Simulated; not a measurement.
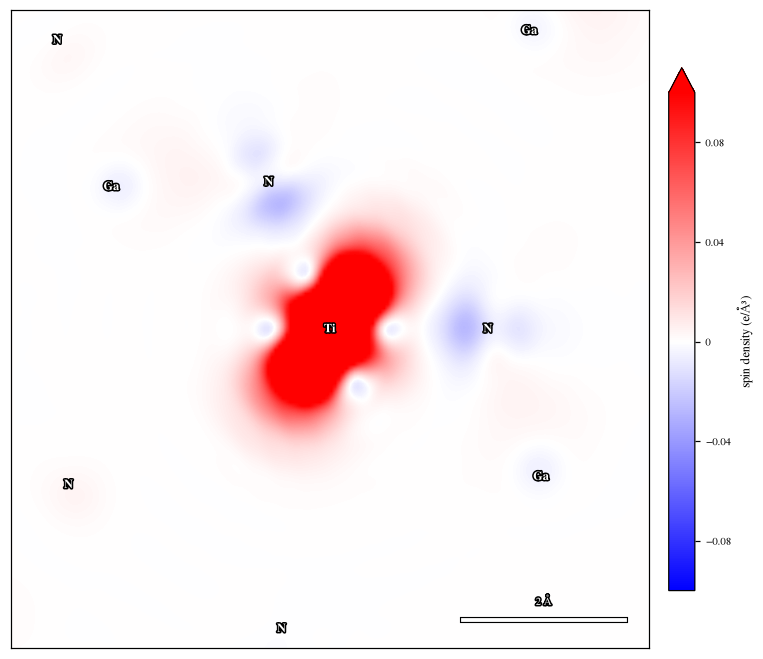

The picture shows: Ti on a gallium site in GaN (48-site supercell, relaxed). Spin density (up less down): a map on a plane through the defect site (centre) and two of its neighbours; periodic copies of the defect may show near the edges.

Host space group P6_3mc; k mesh 2×2×2, Gaussian smearing of 0.05 eV; spin-polarised. Periodic copies of the defect are only 7.6 Å apart, so its states may overlap. The defect started at one place with small seeded moments; other sites and spin states weren't tried.

Theory: DFT PBE, scalar-relativistic, plane waves, PAW.

Core electrons are frozen (PAW), so the fields are smoothed inside the atomic spheres.

Question: What does the spin density show?

Answer: The supercell carries 0.7 μB, not a whole number, so levels are partly filled under the smearing.
The unpaired spin is localised: about 95 % of it stands above the even share that like atoms far from the site hold, and about 90 % lies on the five atoms within 2.0 Å of the site, out of 48. The largest shares are on the Ti atom at the site (75 %).
Shares are sums over atomic cells sized by the Bader volumes, so neighbours' cells catch the tails of the central atom's orbitals, and their own moments can be near zero or opposite.
The cell has no gap at its Fermi level, so the moment rests on partly filled levels; PBE's spreading of carriers and the small cell can cause this, and an isolated defect may keep a whole moment.

Time and hardware: 3 timed runs behind this (inputs of 48 atoms) needed 5.5 s to 3.1 min of wall time each, on 8 threads of Intel Xeon Platinum 8488C (Sapphire Rapids). Launch command: `dft run input.yaml --threads 8 --pin off --max-ram 16384MiB --backend cpu --events-out ev --progress --plain --runs-dir out`. The hosts were shared, and the program was a development build.
